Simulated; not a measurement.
The cell of Sr₂N (R-3m, No. 166). The cell is taken from a calculation's input that goes back to an entry of the Crystallography Open Database (an earlier step may have relaxed or displaced it).

```
Sr N
1.0
     3.76220    0.00000    0.00000
    -1.88110    3.25816    0.00000
     0.00000    0.00000   19.58901
Sr N
6 3
Direct
  0.00000 0.00000 0.26390
  0.66667 0.33333 0.06943
  0.66667 0.33333 0.59723
  0.33333 0.66667 0.40277
  0.33333 0.66667 0.93057
  0.00000 0.00000 0.73610
  0.00000 0.00000 0.00000
  0.66667 0.33333 0.33333
  0.33333 0.66667 0.66667
```

### Take as void every point where the procrystal density (the sum of the densities of spherically averaged neutral Hartree-Fock atoms) is below 0.01 e/bohr³. From Rb on the atoms have core potentials, so only their outer electrons count. What do the voids look like?

The voids take about 32 % of the cell (77 Å³ of 240.1 Å³) and are bounded by about 98 Å² of surface per cell. Where they connect, they form a two-dimensional network in layers parallel to (001).

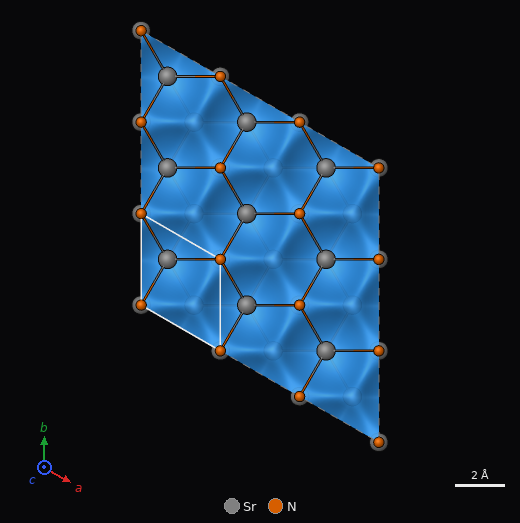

The voids drawn in 3×3×1 cells, view along the c axis. Pale faces close the region where the drawn box cuts it.

The run behind this (3 atoms in its input) took 44 s of wall time on one thread (processor not recorded). The program was a development build.
